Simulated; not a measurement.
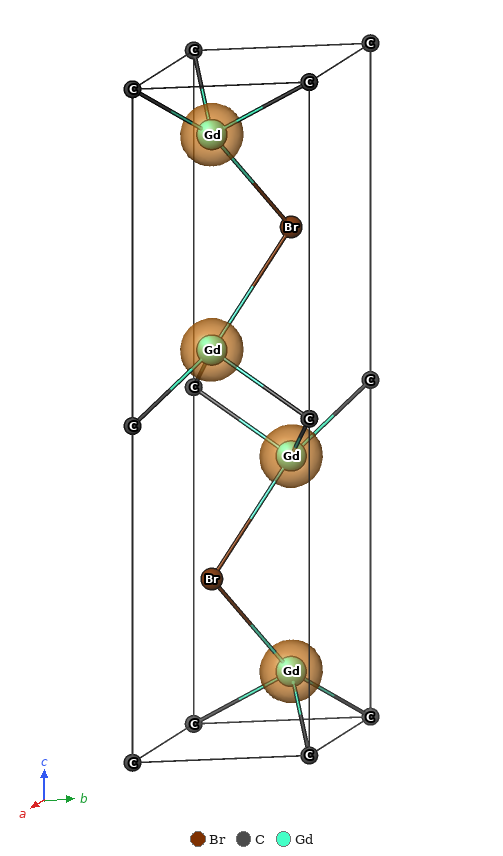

Figure. Gd2CBr. Isosurfaces of the magnetisation density (up minus down) at +1.5 (orange) and −1.5 e/Å³ (purple), seen slightly off an axis. Sticks mark near contacts.

Space group P6₃/mmc; a structure from a database of computed crystals, not necessarily the ambient phase; spin-polarised.

Theory: DFT PBE, scalar-relativistic, plane waves, PAW.

Core electrons are frozen (PAW), and the valence fields are smoothed inside the atomic spheres.

Question: Which atoms carry the moments, and with what signs?

Answer: The spin density sits on Gd: +7.0 μB (×4) in one cell of 8 atoms, with smaller moments on other sites: C (up to −0.12 μB): parallel moments (a ferromagnetic arrangement) in this solution. The cell of the calculation (8 atoms) carries 29.2 μB of net spin moment. Only one sign reaches the isovalue.

Run time: the PBE cell relaxation behind this (8 atoms in its input) took 47 s (wall time) on 8 threads of Arm Neoverse V1, with a peak memory of 1.2 GiB. The host was shared, so the time is rough. The program was a development build.
